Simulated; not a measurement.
**Si₁₆H₂O: geometry relaxation (part 1 of 3)**

Si₁₆H₂O (slab, 19 atoms in the cell), computed with DFT PBE+D3(BJ), scalar-relativistic, plane waves, PAW, no spin polarisation.

The structure derives from an entry of the Crystallography Open Database. The input holds or restrains some coordinates. It belongs to a series of runs on one base structure; here: 1 H2O a cell, tilted, over a bridge Si-Si site.

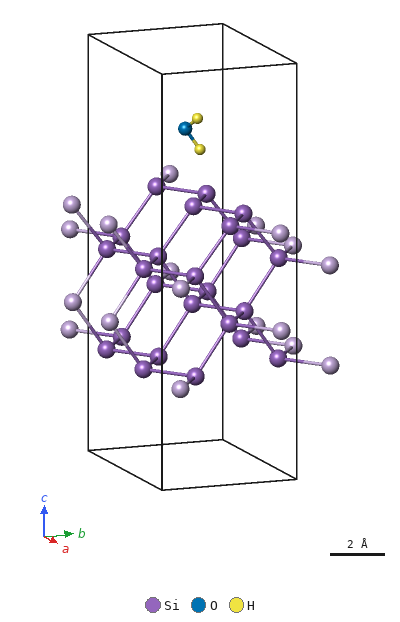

The structure as given in the input (ball-and-stick view of the cell of the calculation, with the vacuum cut short, seen slightly off an axis; neighbours outside the cell are drawn fainter).

### Results in brief

- outcome: converged under the restraints of the input
- electrons treated: 72
- free energy: −10768.3204 eV
- vacuum level above the Fermi level, top face: 3.80 eV
- vacuum level above the Fermi level, bottom face: 4.90 eV
- Fermi energy: −0.909 eV
- gap on the k-point mesh: 0.04 eV
- final volume: 1043.66 Å³
- vacuum level above the Fermi level (upper face): 3.80 eV
- largest force (length of the vector) at the end, held atoms and coordinates included: 0.687 eV/Å
- hardware: 2 threads of Arm Neoverse V1, 24 GiB of memory available, shared host
- wall time: 9.8 min (CPU time 19 min)
- peak memory: 1.1 GiB

### Notes

The electronic state found may not be the lowest one. Notes on the run: the exchange-correlation potential is rough where the density is thin.

### Input file
```yaml
crystal:
  lattice:
    - [7.6671877233, 0.0, 0.0]
    - [0.0, 5.4215204318, 0.0]
    - [0.0, 0.0, 25.1072907925]
  atoms:
    - { symbol: Si, position: [0.25, 0.0, 0.3186325464] }
    - { symbol: Si, position: [0.75, 0.0, 0.3186325464] }
    - { symbol: Si, position: [0.5, 0.25, 0.3186325464] }
    - { symbol: Si, position: [0.0, 0.25, 0.3186325464] }
    - { symbol: Si, position: [0.5, 0.5, 0.3949767823] }
    - { symbol: Si, position: [0.0, 0.5, 0.3949767823] }
    - { symbol: Si, position: [0.75, 0.75, 0.3949767823] }
    - { symbol: Si, position: [0.25, 0.75, 0.3949767823] }
    - { symbol: Si, position: [0.75, 0.0036677553, 0.4718293531] }
    - { symbol: Si, position: [0.25, 0.0036677553, 0.4718293531] }
    - { symbol: Si, position: [0.0, 0.2463322447, 0.4718293531] }
    - { symbol: Si, position: [0.5, 0.2463322447, 0.4718293531] }
    - { symbol: Si, position: [0.0, 0.5080634537, 0.5440639155] }
    - { symbol: Si, position: [0.5, 0.5080634537, 0.5440639155] }
    - { symbol: Si, position: [0.25, 0.7419365463, 0.5440639155] }
    - { symbol: Si, position: [0.75, 0.7419365463, 0.5440639155] }
    - { symbol: O, position: [0.3592370847, 0.5238588285, 0.653820879] }
    - { symbol: H, position: [0.375, 0.625, 0.621332308] }
    - { symbol: H, position: [0.4648609819, 0.556806585, 0.6753763708] }
basis:
  ecutwfc: 420
kpoints:
  mp_grid: { grid: [2, 3, 1] }
hamiltonian:
  xc: pbe
  dispersion: d3bj
scf:
  occupations: { method: gaussian, width: 0.05 }
output:
  forces: true
  eigenvalues: true
  write_density: true
  write_potential: true
  elf: true
  volumetric_format: npy
relax:
  adjacent_minimum: "off"
  f_tol: 0.04
  max_steps: 100
  constraints: [{ sites: [0, 1, 2, 3, 4, 5, 6, 7] }]
efield:
  axis: 3
  dipole_correction: true
  ramp_width: 0.04
```

Run as:
```bash
dft run input.yaml --threads 2 --pin off --max-ram 5120MiB --backend cpu --events-out ev --progress --plain --runs-dir out
```

### What the program printed
```
Engine: dft, aarch64-unknown-linux-gnu
Pseudopotentials: kind: paw
Pseudopotential: Si, paw, valence charge 4, recommended cutoff 420 eV (normal), Si.paw
Pseudopotential: O, paw, valence charge 6, recommended cutoff 420 eV (normal), O.paw
Pseudopotential: H, paw, valence charge 1, recommended cutoff 420 eV (normal), H.paw
Functional definition: PBE
  parameter kappa = 0.804
  parameter beta = 0.06672455060314922
  exchange = pbe_x(kappa = kappa, mu = beta*pi^2/3)
  correlation = pbe_c(beta = beta)
Crystal: 19 atoms, lattice volume = 1043.655 Å³
Basis set: ecut = 420 eV, 20337 PW (Γ), exchange–correlation on 108×80×360 points (8 copies of the dense FFT grid, shifted against one another)
Bands: 55, of which v1, the nominal top of the filled ones, is band 36 counted from 1 (35 counted from 0)
Symmetry: 1 space group operations
Space group: P1 (ITA 1), of the structure as read, at distance tolerance 1.0e-4 Å
k-points: 4 of 6 (time reversal used)
Non-local potential: Si, projectors of the file, l = 0: 2, l = 1: 2, l = 2: 2
Non-local potential: O, projectors of the file, l = 0: 2, l = 1: 2, l = 2: 1
Non-local potential: H, projectors of the file, l = 0: 2, l = 1: 1
PAW form: soft (Blöchl's): semilocal exchange-correlation on the pseudo side does not see the compensation charge
PAW one-centre angular grid: Si, 110 points (default); XC on 64 Gauss nodes
PAW one-centre angular grid: O, 110 points (default); XC on 64 Gauss nodes
PAW one-centre angular grid: H, 110 points (default); XC on 64 Gauss nodes
Initial density: superposition of atomic densities (neutral atoms: chi_scale 0, normalization atom), corrected by the library's trained network
Initial wavefunctions: pseudopotential atomic-orbital guess
Functional: x = pbe(κ = 0.804, μ = 0.2195149727645171), c = pbe(β = 0.06672455060314922)
SCF iter   1: F=—  HF=-10767.135545 eV  |F-HF|=—  |Δ(HF+E_count)|=         —  Δρ=2.41e-3  dr2=1.62e-1  ethr=1.77e-3  p=-0.059 e·Å  D=-1.02e-2 V/Å  ΔV_dip=0.26 eV  dr2_dipole=2.73e-2  V_vac-E_F(+/−)=5.02/4.76 eV  ⟨swp⟩=8.8  Hψ=1290  notcnv=0  defer=13
efield: sawtooth ramp at fractional position 0.9770 (placed from the atoms, in the widest stretch of the axis that holds none; the zero of the levels goes with the place), width 0.0400; the density the first Hamiltonian is built on has a dipole p = -0.059 e·Å; the dipole correction subtracts the counter field D = -1.02e-2 V/Å, which shifts the + side's vacuum level by +0.26 eV against the − side's; the planar-averaged density in the ramp window peaks in size at 2.5e-6 e/Å³
preconditioner: auto → LDOS  [insulator: Δε(μ)=0.135 eV  Ē_g=7.515 eV  σ=0.050 eV  W_gap=0.94  n_scr=106 (ndim 8)  ℏωp=9.6 eV  f_vac=0.575  D(μ)=2.16/eV (n_scr^D=4)  ε∞_Penn≈2.6  β→1.0]
SCF iter   2: F=—  HF=-10767.112603 eV  |F-HF|=—  |Δ(HF+E_count)|=   2.29e-2  Δρ=1.53e-3  dr2=7.97e-2  ethr=2.24e-4  p=0.017 e·Å  D=2.87e-3 V/Å  ΔV_dip=-0.07 eV  dr2_dipole=1.78e-2  V_vac-E_F(+/−)=4.70/4.78 eV  ⟨swp⟩=3.0  Hψ=425  notcnv=0  defer=47
SCF iter   3: F=—  HF=-10767.106668 eV  |F-HF|=—  |Δ(HF+E_count)|=   5.93e-3  Δρ=4.53e-4  dr2=4.86e-3  ethr=1.11e-4  p=0.011 e·Å  D=1.85e-3 V/Å  ΔV_dip=-0.05 eV  dr2_dipole=9.78e-5  V_vac-E_F(+/−)=4.72/4.77 eV  ⟨swp⟩=2.0  Hψ=309  notcnv=0  defer=47
SCF iter   4: F=—  HF=-10767.106335 eV  |F-HF|=—  |Δ(HF+E_count)|=   3.33e-4  Δρ=1.92e-4  dr2=6.90e-4  ethr=6.75e-6  p=0.011 e·Å  D=1.96e-3 V/Å  ΔV_dip=-0.05 eV  dr2_dipole=1.02e-5  V_vac-E_F(+/−)=4.71/4.76 eV  ⟨swp⟩=2.0  Hψ=351  notcnv=0  defer=47
iter 5 did not close the SCF: its close was put off for the readings that it lacked (scf_convergence_deferred on its scf_iter line)
SCF iter   5: F=-10767.106348 eV  HF=-10767.106334 eV  |F-HF|=1.39e-5  |Δ(HF+E_count)|=   1.40e-6  Δρ=4.10e-5  dr2=2.73e-5  ethr=9.58e-7  p=0.014 e·Å  D=2.47e-3 V/Å  ΔV_dip=-0.06 eV  dr2_dipole=8.80e-7  V_vac-E_F(+/−)=4.70/4.76 eV  ⟨swp⟩=2.0  Hψ=315  notcnv=0  defer=47
SCF iter   6: F=-10767.106355 eV  HF=-10767.106357 eV  |F-HF|=1.19e-6  |Δ(HF+E_count)|=   2.26e-5  Δρ=2.16e-5  dr2=5.89e-6  ethr=3.80e-8  p=0.014 e·Å  D=2.44e-3 V/Å  ΔV_dip=-0.06 eV  dr2_dipole=6.32e-8  V_vac-E_F(+/−)=4.70/4.76 eV  ⟨swp⟩=25.5  Hψ=2756  notcnv=0
SCF 1 converged in 6 iterations: F = -10767.106355 eV  dr2 = 5.89e-6
  greatest PAW one-centre occupation: 0.871 electrons in one spin orbital (limit 2), on the O atom at site 16 (counted from 0), in its partial waves of l = 0
relax step   1: F+E_penalty+E_count = -10767.10635548 eV  Δ(F+E_penalty+E_count) = +0.000e0 eV  max|allowed force component| = 7.322e-1 eV/Å  Δτ_max = 0.0000 Å  (6 SCF iters, dr2 threshold 4.00e-5 eV, accepted)
Initial density: handed on by an earlier stage of this run
Initial wavefunctions: those handed on with the density
iter 1 solved again at ethr=3.61e-4 eV; its pass at ethr=3.10e-3 eV (dr2=2.60e-1 eV) is discarded
SCF iter   1: F=—  HF=-10767.278223 eV  |F-HF|=—  |Δ(HF+E_count)|=         —  Δρ=7.37e-3  dr2=2.65e-1  ethr=3.61e-4  p=0.014 e·Å  D=2.44e-3 V/Å  ΔV_dip=-0.06 eV  dr2_dipole=8.34e-4  V_vac-E_F(+/−)=4.71/4.77 eV  ⟨swp⟩=1.5  Hψ=926  notcnv=0  defer=44
efield: sawtooth ramp at fractional position 0.9770 (handed on by an earlier solve), width 0.0400; the density the first Hamiltonian is built on has a dipole p = 0.014 e·Å; the dipole correction subtracts the counter field D = 2.44e-3 V/Å, which shifts the + side's vacuum level by -0.06 eV against the − side's; the planar-averaged density in the ramp window peaks in size at 4.8e-7 e/Å³
preconditioner: auto → LDOS  [insulator: Δε(μ)=0.097 eV  Ē_g=7.533 eV  σ=0.050 eV  W_gap=0.82  n_scr=106 (ndim 8)  ℏωp=9.6 eV  f_vac=0.573  D(μ)=4.55/eV (n_scr^D=12)  ε∞_Penn≈2.6  β→1.0]
SCF iter   2: F=—  HF=-10767.262235 eV  |F-HF|=—  |Δ(HF+E_count)|=   1.60e-2  Δρ=2.90e-3  dr2=1.17e-1  ethr=3.61e-4  p=-0.018 e·Å  D=-3.18e-3 V/Å  ΔV_dip=0.08 eV  dr2_dipole=3.49e-3  V_vac-E_F(+/−)=4.85/4.77 eV  ⟨swp⟩=3.0  Hψ=372  notcnv=0  defer=44
SCF iter   3: F=—  HF=-10767.225830 eV  |F-HF|=—  |Δ(HF+E_count)|=   3.64e-2  Δρ=4.82e-4  dr2=1.84e-3  ethr=1.62e-4  p=0.007 e·Å  D=1.24e-3 V/Å  ΔV_dip=-0.03 eV  dr2_dipole=9.99e-6  V_vac-E_F(+/−)=4.74/4.77 eV  ⟨swp⟩=3.0  Hψ=423  notcnv=0  defer=43
SCF iter   4: F=—  HF=-10767.225843 eV  |F-HF|=—  |Δ(HF+E_count)|=   1.29e-5  Δρ=2.08e-4  dr2=4.18e-4  ethr=2.56e-6  p=0.011 e·Å  D=1.98e-3 V/Å  ΔV_dip=-0.05 eV  dr2_dipole=7.41e-6  V_vac-E_F(+/−)=4.72/4.77 eV  ⟨swp⟩=2.2  Hψ=322  notcnv=0  defer=43
SCF iter   5: F=-10767.225763 eV  HF=-10767.225759 eV  |F-HF|=3.94e-6  |Δ(HF+E_count)|=   8.44e-5  Δρ=3.01e-5  dr2=1.09e-5  ethr=4.65e-8  p=0.010 e·Å  D=1.67e-3 V/Å  ΔV_dip=-0.04 eV  dr2_dipole=4.80e-7  V_vac-E_F(+/−)=4.72/4.77 eV  ⟨swp⟩=24.8  Hψ=2613  notcnv=0
SCF 2 converged in 5 iterations: F = -10767.225763 eV  dr2 = 1.09e-5
  greatest PAW one-centre occupation: 0.870 electrons in one spin orbital (limit 2), on the O atom at site 16 (counted from 0), in its partial waves of l = 0
relax step   2: F+E_penalty+E_count = -10767.22576291 eV  Δ(F+E_penalty+E_count) = -1.194e-1 eV  max|allowed force component| = 9.404e-1 eV/Å  Δτ_max = 0.1948 Å  (5 SCF iters, dr2 threshold 3.35e-5 eV, accepted)
[... from here on the SCF iterations and repeated set-up lines of each step are left out, up to the last step ...]
SCF 3 converged in 6 iterations: F = -10767.356032 eV  dr2 = 1.84e-5
relax step   3: F+E_penalty+E_count = -10767.35603184 eV  Δ(F+E_penalty+E_count) = -1.303e-1 eV  max|allowed force component| = 5.144e-1 eV/Å  Δτ_max = 0.2000 Å  (6 SCF iters, dr2 threshold 5.53e-5 eV, accepted)
SCF 4 converged in 6 iterations: F = -10767.453631 eV  dr2 = 4.74e-5
relax step   4: F+E_penalty+E_count = -10767.45363120 eV  Δ(F+E_penalty+E_count) = -9.760e-2 eV  max|allowed force component| = 2.738e0 eV/Å  Δτ_max = 0.1994 Å  (6 SCF iters, dr2 threshold 7.92e-5 eV, accepted)
SCF 5 converged in 6 iterations: F = -10767.638653 eV  dr2 = 5.36e-5
relax step   5: F+E_penalty+E_count = -10767.63865288 eV  Δ(F+E_penalty+E_count) = -1.850e-1 eV  max|allowed force component| = 1.386e0 eV/Å  Δτ_max = 0.1948 Å  (6 SCF iters, dr2 threshold 1.00e-4 eV, accepted)
SCF 6 converged in 5 iterations: F = -10767.701156 eV  dr2 = 3.78e-5
relax step   6: F+E_penalty+E_count = -10767.70115592 eV  Δ(F+E_penalty+E_count) = -6.250e-2 eV  max|allowed force component| = 4.101e-1 eV/Å  Δτ_max = 0.2000 Å  (5 SCF iters, dr2 threshold 1.00e-4 eV, accepted)
SCF 7 converged in 6 iterations: F = -10767.709889 eV  dr2 = 1.08e-5
relax step   7: F+E_penalty+E_count = -10767.70988900 eV  Δ(F+E_penalty+E_count) = -8.733e-3 eV  max|allowed force component| = 4.512e-1 eV/Å  Δτ_max = 0.1453 Å  (6 SCF iters, dr2 threshold 1.47e-5 eV, accepted)
SCF 8 converged in 6 iterations: F = -10767.739878 eV  dr2 = 1.55e-5
relax step   8: F+E_penalty+E_count = -10767.73987805 eV  Δ(F+E_penalty+E_count) = -2.999e-2 eV  max|allowed force component| = 1.002e-1 eV/Å  Δτ_max = 0.2000 Å  (6 SCF iters, dr2 threshold 1.78e-5 eV, accepted)
SCF 9 converged in 8 iterations: F = -10767.759411 eV  dr2 = 4.59e-8
relax step   9: F+E_penalty+E_count = -10767.75941092 eV  Δ(F+E_penalty+E_count) = -1.953e-2 eV  max|allowed force component| = 1.801e-1 eV/Å  Δτ_max = 0.1936 Å  (8 SCF iters, accepted)
SCF 10 converged in 7 iterations: F = -10767.780601 eV  dr2 = 5.89e-7
relax step  10: F+E_penalty+E_count = -10767.78060126 eV  Δ(F+E_penalty+E_count) = -2.119e-2 eV  max|allowed force component| = 4.254e-1 eV/Å  Δτ_max = 0.1950 Å  (7 SCF iters, dr2 threshold 2.03e-6 eV, accepted)
SCF 11 converged in 5 iterations: F = -10767.816052 eV  dr2 = 3.77e-5
relax step  11: F+E_penalty+E_count = -10767.81605233 eV  Δ(F+E_penalty+E_count) = -3.545e-2 eV  max|allowed force component| = 3.436e-1 eV/Å  Δτ_max = 0.1951 Å  (5 SCF iters, dr2 threshold 1.00e-4 eV, accepted)
SCF 12 converged in 6 iterations: F = -10767.862567 eV  dr2 = 1.87e-5
relax step  12: F+E_penalty+E_count = -10767.86256695 eV  Δ(F+E_penalty+E_count) = -4.651e-2 eV  max|allowed force component| = 3.971e-1 eV/Å  Δτ_max = 0.1980 Å  (6 SCF iters, dr2 threshold 7.70e-5 eV, accepted)
SCF 13 converged in 6 iterations: F = -10767.906507 eV  dr2 = 2.52e-5
relax step  13: F+E_penalty+E_count = -10767.90650660 eV  Δ(F+E_penalty+E_count) = -4.394e-2 eV  max|allowed force component| = 2.279e-1 eV/Å  Δτ_max = 0.1951 Å  (6 SCF iters, dr2 threshold 1.00e-4 eV, accepted)
SCF 14 converged in 7 iterations: F = -10767.937788 eV  dr2 = 5.92e-6
relax step  14: F+E_penalty+E_count = -10767.93778776 eV  Δ(F+E_penalty+E_count) = -3.128e-2 eV  max|allowed force component| = 2.581e-1 eV/Å  Δτ_max = 0.1980 Å  (7 SCF iters, dr2 threshold 1.71e-5 eV, accepted)
SCF 15 converged in 6 iterations: F = -10767.959243 eV  dr2 = 1.18e-5
relax step  15: F+E_penalty+E_count = -10767.95924270 eV  Δ(F+E_penalty+E_count) = -2.145e-2 eV  max|allowed force component| = 2.154e-1 eV/Å  Δτ_max = 0.1959 Å  (6 SCF iters, dr2 threshold 2.19e-5 eV, accepted)
SCF 16 converged in 6 iterations: F = -10767.970378 eV  dr2 = 9.33e-6
relax step  16: F+E_penalty+E_count = -10767.97037821 eV  Δ(F+E_penalty+E_count) = -1.114e-2 eV  max|allowed force component| = 2.197e-1 eV/Å  Δτ_max = 0.1957 Å  (6 SCF iters, dr2 threshold 3.23e-5 eV, accepted)
SCF 17 converged in 5 iterations: F = -10767.977520 eV  dr2 = 5.29e-6
relax step  17: F+E_penalty+E_count = -10767.97752046 eV  Δ(F+E_penalty+E_count) = -7.142e-3 eV  max|allowed force component| = 1.887e-1 eV/Å  Δτ_max = 0.0845 Å  (5 SCF iters, dr2 threshold 3.36e-5 eV, accepted)
SCF 18 converged in 7 iterations: F = -10767.986535 eV  dr2 = 1.22e-5
relax step  18: F+E_penalty+E_count = -10767.98653515 eV  Δ(F+E_penalty+E_count) = -9.015e-3 eV  max|allowed force component| = 6.810e-1 eV/Å  Δτ_max = 0.1967 Å  (7 SCF iters, dr2 threshold 2.63e-5 eV, accepted)
SCF 19 converged in 4 iterations: F = -10767.993598 eV  dr2 = 1.50e-5
relax step  19: F+E_penalty+E_count = -10767.99359780 eV  Δ(F+E_penalty+E_count) = -7.063e-3 eV  max|allowed force component| = 2.168e-1 eV/Å  Δτ_max = 0.0324 Å  (4 SCF iters, dr2 threshold 1.00e-4 eV, accepted)
SCF 20 converged in 5 iterations: F = -10767.997390 eV  dr2 = 1.57e-6
```
